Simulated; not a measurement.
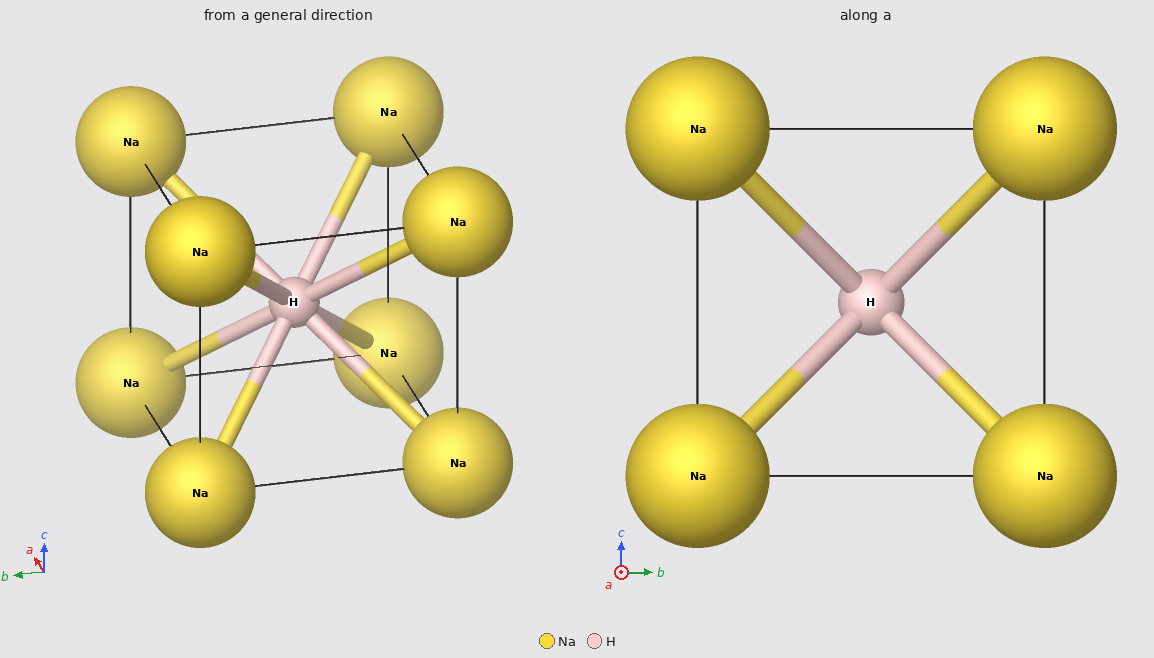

Ball-and-stick drawing of the structure, looking from a general direction and along the a axis. Lines trace the edges of the conventional unit cell.

The box has a = 3.137 Å, b = 3.137 Å, c = 3.137 Å, α = 90.00°, β = 90.00°, γ = 90.00°.

Pairs joined by sticks: H–Na up to 3.12 Å (cut-off distances).

What is the formula unit?

NaH. The cell holds 1 Na, 1 H, counting shared atoms by their share.

Name the space group.

Pm-3m (No. 221), with Na on 1a and H on 1b.

To which structure type does it belong?

Caesium chloride (CsCl, B2) type.

How many neighbours does H have, and of what kind?

Each H has eight Na in a cubic arrangement at about 2.7 Å.

What extended units do the bonds make?

The bonds build a three-dimensional framework.

The structure was taken from a structure listed in the Materials Project, with elements exchanged, so it need not be a known form of the compound. The cell was then strained or its atoms displaced on purpose. An electronic-structure calculation with the program was run on it.

Cost: the PBE single point behind this (2 atoms in its input) took 1.3 s (wall time) on one thread (processor not recorded). The command was `dft run input.yaml --threads 1 --pin off --max-ram 1331MiB --backend cpu --events-out ev --progress --plain --runs-dir out`. The program was a development build.
